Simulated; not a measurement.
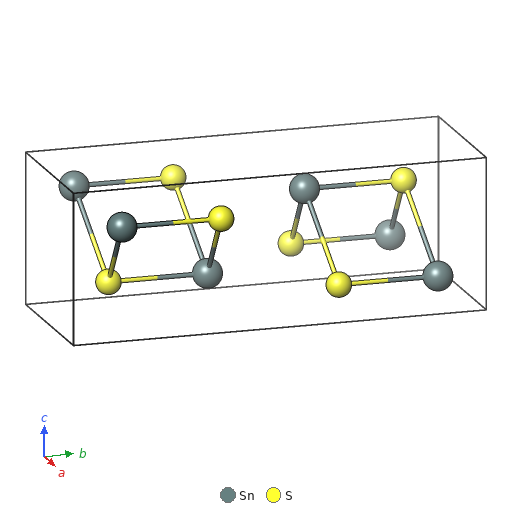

System: SnS, space group Cmcm (No. 63). The picture shows the conventional cell.

Starting cell:
```yaml
crystal:
  lattice:
    - [1.95932, -5.35443, 0.00000]
    - [1.95932, 5.35443, 0.00000]
    - [0.00000, 0.00000, 3.91318]
  atoms:
    - { symbol: Sn, position: [0.88251, 0.11749, 0.25000] }
    - { symbol: Sn, position: [0.11749, 0.88251, 0.75000] }
    - { symbol: S, position: [0.64259, 0.35741, 0.25000] }
    - { symbol: S, position: [0.35741, 0.64259, 0.75000] }
```

How it was computed, with an electronic-structure code: harmonic phonon frequencies at the zone centre with atoms at rest in the given cell, without the long-range term of polar modes, the three translations left out, imaginary frequencies are negative; plane waves with PAW datasets, Γ-centred k mesh. Level: PBE with D3(BJ), no spin polarisation.

wave cutoff 420 eV; k mesh 12×12×12; occupations Gaussian; smearing width 0.02 eV; pressure 8 GPa; phonon method linear response.

What does the calculation give for the zone-centre optical phonon frequencies (the three acoustic modes are left out)?

No frequency is imaginary, so the structure is stable to these displacements (zone-boundary modes weren't tested here). The highest mode lies at 273.7 cm⁻¹. The optical modes lie at 32.5, 65.2, 77.9, 121.0, 122.6, 202.8, 216.3, 216.4, 273.7 cm⁻¹.

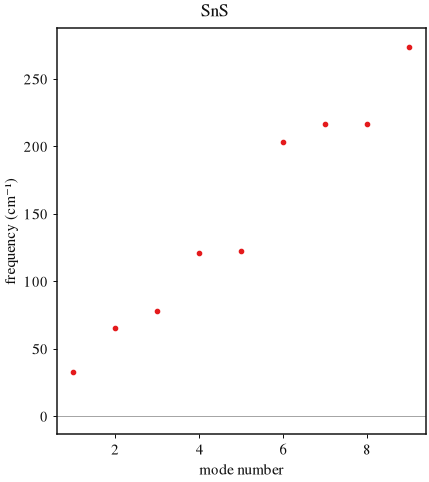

Caveats: metal sensitive to the k mesh; narrow smearing for a metal.

Time and hardware: the PBE+D3(BJ) phonon run behind this took 80 s (wall time) on 2 threads of AMD EPYC 9R45 (Zen 5), with a peak memory of 2.3 GiB. Launch command: `dft run input.yaml --threads 2 --pin off --max-ram 7168MiB --backend cpu --events-out ev --progress --plain --runs-dir out`. The host was shared, and the program was a development build.
